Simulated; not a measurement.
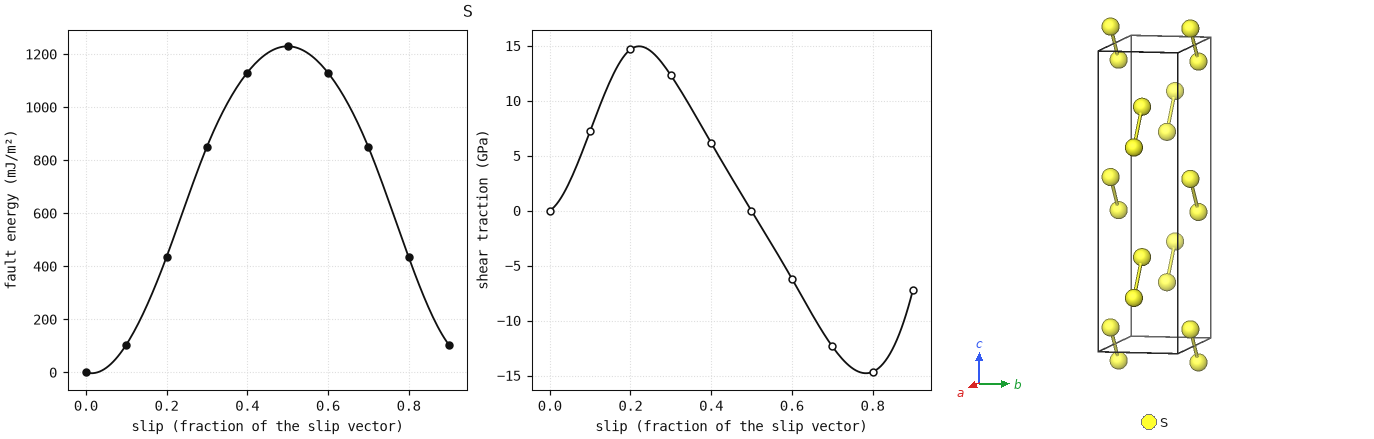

Calculation: rigid slide of a crystal across a plane by tilting cell vector c, one fault a cell, unrelaxed, by plane-wave density functional theory with PAW datasets, free energies less that of the undisturbed cell; scalar-relativistic. Level: PBE with D3(BJ), no spin polarisation.

| setting | value |
| --- | --- |
| wave cutoff | 420 eV |
| k mesh | 9×16×5 |
| occupations | Gaussian |
| smearing width | 0.15 eV |
| k shift | (0, 0, 0) (mesh steps) |
| start | relaxed |
| height of the cut | 0 (fraction of cell vector c) |
| slip vector | (0, 1) (multiples of cell vectors a and b) |

Starting cell:
```xyz
8
Lattice="0.0000 -5.4763 0.0000 0.0000 0.0000 -2.9603 10.9525 0.0000 0.0000" Properties=species:S:1:pos:R:3 pbc="T T T"
S     2.0664   -0.6718   -1.4801
S     7.5427   -0.6718   -1.4801
S     8.8862   -4.8045   -1.4801
S     3.4099   -4.8045   -1.4801
S    10.2808   -2.0664    0.0000
S     4.8045   -2.0664    0.0000
S     0.6718   -3.4099    0.0000
S     6.1480   -3.4099    0.0000
```

**Figure.** Fault energy and shear traction against slip for S, space group P4_2/mnm (No. 136). The cell is drawn beside the plot.

The points at slip 0.6, 0.7, 0.8 and 0.9 follow from computed ones by symmetry.

The highest fault energy among the points, a lower bound to the barrier to rigid slip along this vector, is 1230 mJ/m² at slip 0.5; no local minimum, hence no metastable fault, shows among the points. The shear traction goes from 0.00 GPa at slip 0.0 to −7.23 GPa at 0.9, not monotonically, with a high of 14.67 GPa at 0.2 and a low of −14.67 GPa at 0.8. The spacing at cut is 1.34 Å.

Cost: 6 of the runs behind this (PBE+D3(BJ) single point; inputs of 8 atoms) needed 11 to 36 s of wall time each (median 28 s), on 2 threads of Intel Xeon Platinum 8581C (Emerald Rapids). Launch command: `dft run input.yaml --threads 2 --pin off --max-ram 5120MiB --backend cpu --events-out ev --progress --plain --runs-dir out`. The hosts were shared, and the program was a development build.
